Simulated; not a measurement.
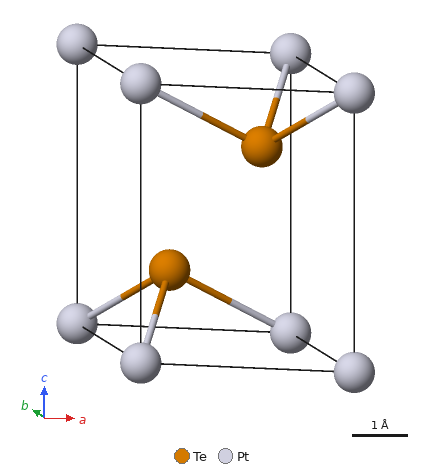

Crystal structure, ball-and-stick style, seen slightly off an axis. The edges of the conventional unit cell are marked.

Pairs joined by sticks: Pt–Te up to 3.35 Å (cut-off distances).

What is the formula unit?

Answer. Te2Pt. The cell holds 2 Te, 1 Pt, counting shared atoms by their share.

Identify the space group.

Answer. P-3m1 (No. 164), with Te on 2d and Pt on 1a.

What extended units do the bonds make?

Answer. The bonds build Te2Pt layers parallel to (001).

The model was built from a structure as deposited in the Crystallography Open Database. Earlier steps of the study may have refined or changed the cell and positions. It was run through an electronic-structure code as a DFT input.

At this level of theory the cell isn't at rest (force components up to 0.7 eV/Å), so its distances can differ from those at equilibrium, the more so the softer the solid.

Time and hardware: a run of the PBEsol single point behind this (3 atoms in its input) took 1.6 s (wall time) on one thread of AMD EPYC 9R14 (Zen 4), with a peak memory of 0.42 GiB. The host was shared, and the program was a development build.
